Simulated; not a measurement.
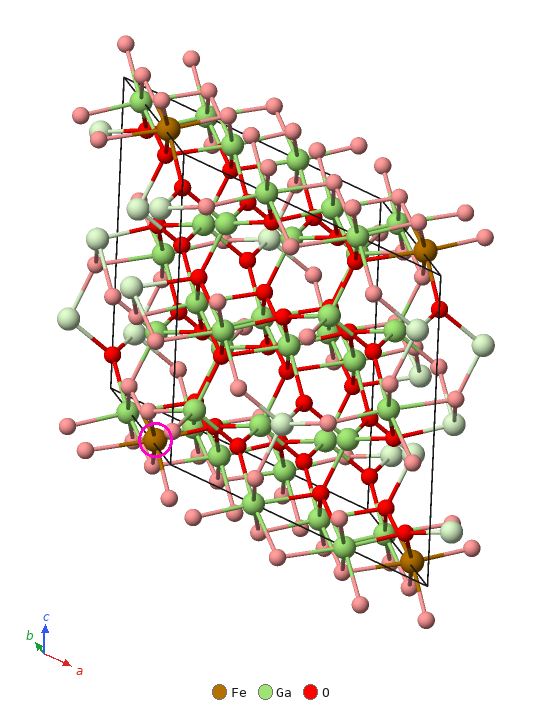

The figure gives a ball-and-stick picture of the atoms, viewed slightly off an axis. Lines trace the edges of the simulation cell. Outside the box, the atoms bonded to those within are drawn, in fainter colours.

Cell constants: a = 8.796 Å, b = 8.796 Å, c = 10.586 Å, α = 100.62°, β = 105.97°, γ = 116.56°.

The composition is Ga23FeO36.

### Which of the Bravais lattices applies?

Base-centred monoclinic.

### What element is marked by the ring, and how is it coordinated?

It is the only iron atom in the cell, bonded to six O in a distorted octahedral arrangement at about 2.0 to 2.2 Å.

### Describe the connectivity.

The bonds build a three-dimensional framework.

### How many bonded neighbours has each element?

As the bonds are drawn, the neighbour counts come to Ga 4 to 6 (mean 5.0) and O 3 to 4 (mean 3.3).

The structure was taken from a structure listed in the Materials Project, repeated into a supercell with a point defect put in. The atoms were relaxed in a fixed cell with DFT PBE, scalar-relativistic, plane waves, PAW.

The PBE relaxation behind this (60 atoms in its input) took 3.4 min on 8 threads of Intel Xeon at 2.5 GHz (Skylake/Cascade Lake), with a peak memory of 7.3 GiB. Command: `dft run input.yaml --threads 8 --pin off --max-ram 20480MiB --backend cpu --events-out ev --progress --plain --runs-dir out`. The host was shared with other jobs. The program was a development build.
